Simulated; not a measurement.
System: MnB₂, space group P6/mmm (No. 191).

The cell holds 3 atoms.

Computed with an electronic-structure code: volume and cell lengths of one structure relaxed by several density functionals; plane waves with PAW datasets, Γ-centred k mesh. All runs: collinear spin. The state reached is ferromagnetic.

- occupations: Gaussian
- smearing width: 0.1 eV

The space group named is that of the starting cell.

What does the calculation give for the volume by functional? The cases: PBE+D3(BJ); PBEsol; PBE.

PBEsol gives 7.328 Å³/atom, PBE+D3(BJ) 7.349 Å³/atom and PBE 7.534 Å³/atom.

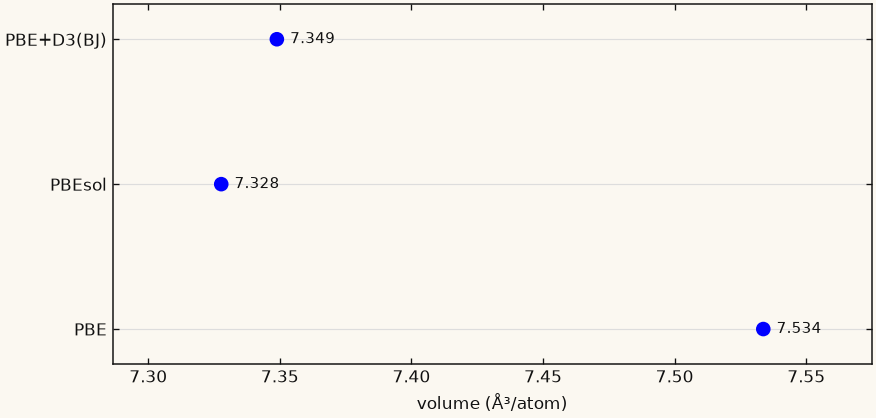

Time and hardware: 3 of the runs behind this (inputs of 3 atoms) took 34 to 60 s of wall time each, on one thread of Intel Xeon 6975P-C (Granite Rapids). The hosts were shared with other jobs. The program was a development build.
